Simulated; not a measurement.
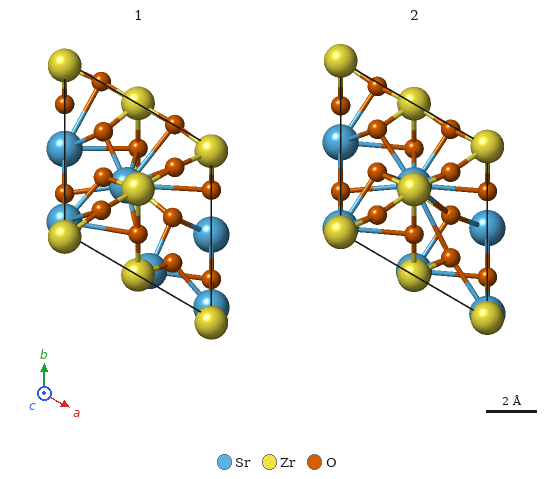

Two geometries of a defect cell of composition Sr₄Zr₃O₁₂ (cell charge −4), drawn at one scale. One is the start of a relaxation, the other its converged end. Style: ball-and-stick. Shown: the cell of the calculation, along the c axis.

Theory: DFT PBE, scalar-relativistic, plane waves, PAW. Set-up: plane-wave cutoff 420 eV; k-point mesh 4 × 4 × 4; occupations gaussian; smearing width 0.05 eV; no spin polarisation; atoms relaxed in a fixed cell; force threshold 0.02 eV/Å; at most 50 steps.

> Which geometry has the lower energy?

Structure 1 is the relaxed one. Case: Zr vacancy, atoms relaxed. The largest moves, 0.44 Å, are those of Sr atoms. Largest moves by element: Sr 0.44 Å, O 0.24 Å, Zr 0.23 Å. The lattice vectors keep their values. Among the contacts that change: Sr–Sr 4.156 → 3.529 Å, O–Sr 2.955 → 3.391 Å, O–Sr 2.955 → 2.529 Å, O–Sr 2.686 → 3.098 Å. Bond angles that change, for instance: Sr–O–Sr 89.4° → 106.4°, Sr–O–Sr 89.4° → 72.4°, Sr–O–Zr 93.6° → 108.1°. The energy falls by 2.082 eV per cell of the calculation in 10 accepted moves (11 points after the start). The largest force component goes from 2.6 to 0.019 eV/Å. 1 step only repeated the SCF at the same geometry.

Limits of the set-up: the periodic images lie only 7.2 Å apart, so the values are limited by the cell's size; the cell is charged, on a uniform background, and energies carry no finite-size correction.

Run time: the PBE relaxation behind this (19 atoms in its input) took 70 s on 4 threads (processor not recorded). Command: `dft run input.yaml --threads 4 --pin off --max-ram 9216MiB --backend cpu --events-out ev --progress --plain --runs-dir out`. The program was a development build.
